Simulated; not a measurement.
The structure in question:

```xyz
4
Lattice="5.3252 0.0000 0.0000 0.0000 3.0745 0.0000 -1.7751 0.0000 2.5103" Properties=species:S:1:pos:R:3 pbc="T T T"
Si   -1.6668    0.0000    2.3572
C     0.8875    1.5373    0.6276
Si    0.9958    1.5373    2.3572
C     3.5501    0.0000    0.6276
```

Q: Characterise the structure given above.

A: The material is SiC. The space group is Cm (No. 8); the lattice is base-centred monoclinic. With Z = 2, the cell contains 2 Si, 2 C. The Si atoms are each bonded to four C in a distorted tetrahedral arrangement at 1.73 to 2.04 Å. Each C atom is coordinated by four Si in a distorted tetrahedral arrangement at 1.73 to 2.04 Å. The bonds build a three-dimensional framework.

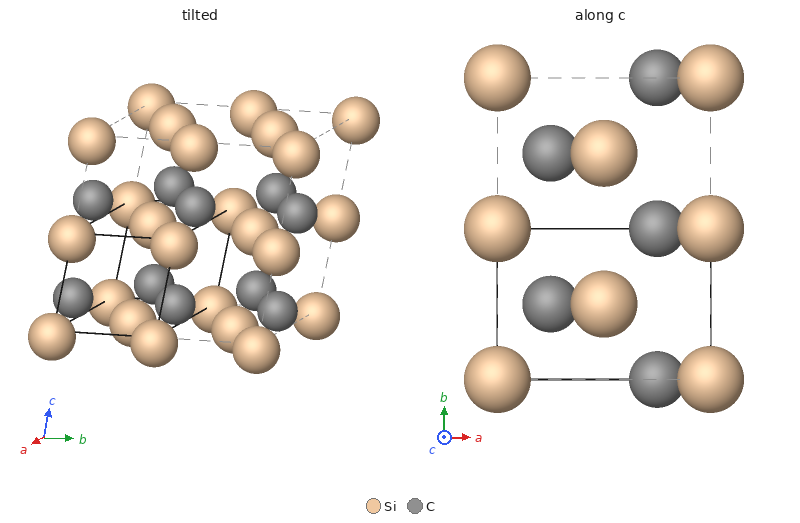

This spheres-only model is shown slightly off an axis and along the c axis. The picture spans 1×2×2 cells, one conventional unit cell being drawn with solid lines. Colours: silicon light orange, carbon grey.

It goes back to a structure as deposited in the Crystallography Open Database. The cell was then strained or its atoms displaced on purpose. It went into a calculation with the program.

At this level of theory the cell isn't at rest (compressed, at 6 GPa and force components up to 2.7 eV/Å), so its distances can differ from those at equilibrium, the more so the softer the solid.

Timing: the r2SCAN single point behind this (2 atoms in its input) took 62 s of wall time on one thread of Intel Xeon at 2.5 GHz (Skylake/Cascade Lake), with a peak memory of 0.51 GiB. The command was `dft run input.yaml --threads 1 --pin off --max-ram 2560MiB --backend cpu --events-out ev --progress --plain --runs-dir out`. The host was shared with other jobs. The program was a development build.
